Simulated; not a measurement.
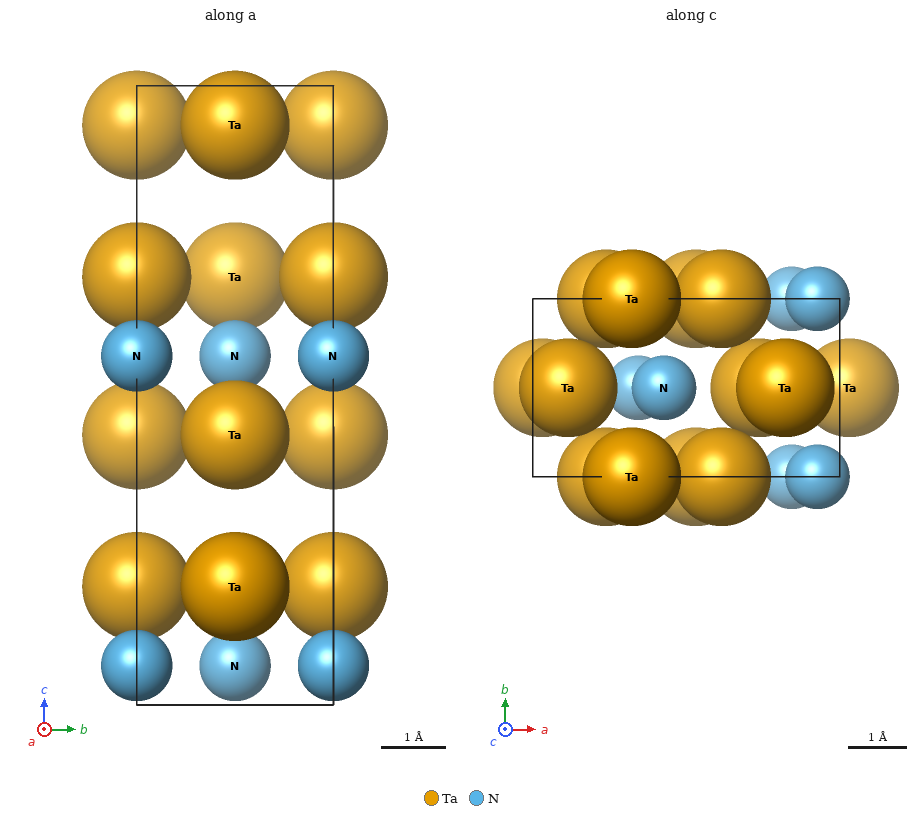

Drawn in the spheres-only manner and seen along the a axis and along the c axis. Lines trace the edges of the conventional unit cell.

Ta2N, space group Cm (No. 8), a = 5.37 Å, b = 3.10 Å, c = 9.80 Å, α = 90.00°, β = 95.24°, γ = 90.00°.

Level of theory and settings: DFT PBE, scalar-relativistic, plane waves, PAW, an energy cutoff of 420 eV, k-points about 0.14 Å⁻¹ apart, Gaussian smearing of 0.15 eV, no spin polarisation.

Question: Classify it as metallic or gapped, with the value.

Answer: No gap: in this calculation bands cross the Fermi level.

Question: Under what pressure is the structure?

Answer: The computed pressure is 8.8 GPa (compressed: it would expand). The stress isn't hydrostatic: its largest component is 18.0 GPa in size.

Its origin is a structure listed in the Materials Project. The cell was then strained or its atoms displaced on purpose. The program was used for an electronic-structure calculation on it.

At this level of theory the run's own cell isn't at rest (compressed, at 9 GPa and forces up to 4.4 eV/Å), so its distances can differ from those at equilibrium, the more so the softer the solid.

The PBE single point behind this (6 atoms in its input) took 2.6 min (wall time) on 2 threads of Intel Xeon at 2.5 GHz (Skylake/Cascade Lake), with a peak memory of 1.6 GiB. The command was `dft run input.yaml --threads 2 --pin off --max-ram 5120MiB --backend cpu --events-out ev --progress --plain --runs-dir out`. The host was shared, and the program was a development build.
